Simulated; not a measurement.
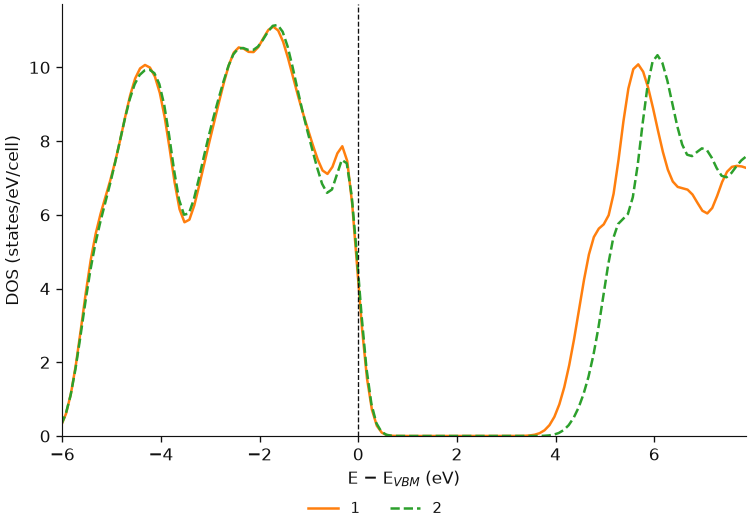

Total densities of states of HfO₂, space group P2_12_12, 12 atoms in the cell (a = 5.08 Å, b = 5.16 Å, c = 4.89 Å, α = 90.00°, β = 90.00°, γ = 90.00°), by two methods on the same cell. The DOS curves are built from the levels of the k mesh with Gaussians 0.55 eV wide, which also blur the band edges; ripples of that width can come from the mesh. Each is counted from its own valence-band top.

Q: Which curve is which? The methods: PBE, PBEsol+U (3.5 eV).

A: 1 is PBE; 2 is PBEsol+U (3.5 eV). PBE gives a gap of 3.86 eV and PBEsol+U (3.5 eV) gives a gap of 4.22 eV.

Settings. PBE: built-in PAW, no spin polarisation, no spin-orbit coupling, 5×5×6 k mesh, 420 eV cutoff, Fermi-Dirac smearing of 0.05 eV. PBEsol+U (3.5 eV): Hf d U = 3.5 eV, built-in PAW, no spin polarisation, no spin-orbit coupling, 5×5×6 k mesh, 420 eV cutoff, Fermi-Dirac smearing of 0.05 eV.

Gaps are the smallest over all k points computed. The cell is at 10 GPa in PBE and 7 GPa in PBEsol+U (3.5 eV). Spin-orbit coupling is left out, which matters for Hf. The usual form of HfO2 is monoclinic. LDA, GGA and most meta-GGA functionals understate gaps. PBEsol+U (3.5 eV): the PAW data sets were made with another functional.

Wall-clock times with 12 atoms in the input: PBEsol+U band structure, 32 s on 4 threads of Intel Xeon 6975P-C (Granite Rapids); PBE band structure, 83 s on 4 threads of Intel Xeon at 2.5 GHz (Skylake/Cascade Lake). This isn't a like-for-like benchmark. The hosts were shared with other jobs. The program was a development build.
